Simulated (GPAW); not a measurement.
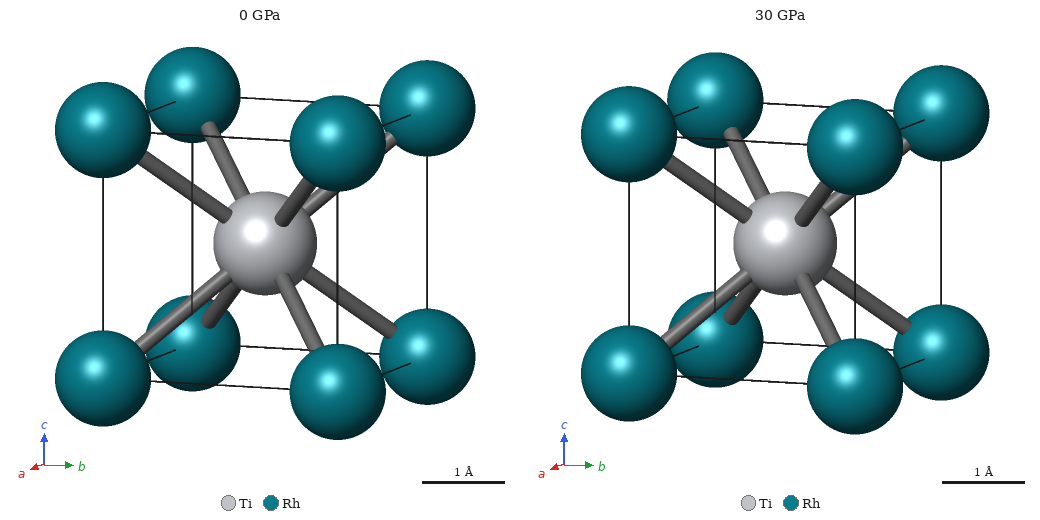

TiRh, caesium chloride (CsCl, B2) type, space group Pm-3m (No. 221), relaxed (cell and atoms) under a series of hydrostatic pressures; the conventional cell is drawn at the lowest and the highest, to one scale (sticks follow a distance rule). The start was a structure listed in the Materials Project. It needn't be the stable form of this composition.

Alike in all runs: GPAW 26.7.0; functional PBEsol; potentials PAW data sets generated in the run's folder for this functional; cutoff 600 eV; k mesh 9 × 9 × 9 on the run's cell of 2 atoms; occupations fermi-dirac, width 0.05 eV; no spin polarisation; no spin-orbit coupling.

| pressure (GPa) | volume (Å³/atom) | a (Å) |
| --- | --- | --- |
| 0.0 | 14.558 | 3.076 |
| 2.0 | 14.421 | 3.067 |
| 5.0 | 14.229 | 3.053 |
| 9.9 | ? | ? |
| 19.8 | 13.434 | 2.995 |
| 30.0 | 13.000 | 2.963 |

### What equation of state do the given rows imply, and what volume does it predict for the missing row?

The fit gives V0 = 14.56 Å³/atom, B0 = 208 GPa and B0′ = 4.3, which puts the volume at 9.9 GPa at 13.94 Å³/atom. The run gave volume 13.937 Å³/atom; a 3.032 Å.

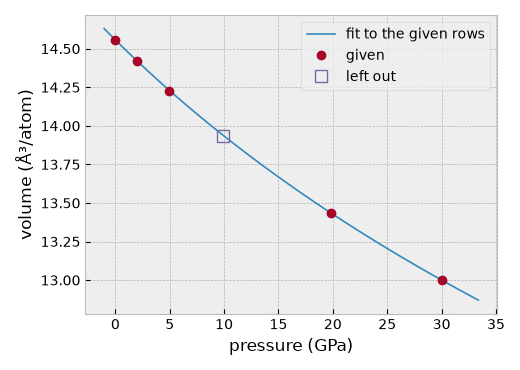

Volume against pressure, with the fit. The structure was kept in its own symmetry, so a change to another phase within this range wouldn't be seen.

Caveat: later steps reuse the first step's grids.

Time and hardware: 6 timed runs behind this (PBEsol cell relaxation; inputs of 2 atoms) took 64 to 81 s of wall time each (median 67 s), on one thread of Arm Neoverse V2. The hosts were shared, so the times are rough.
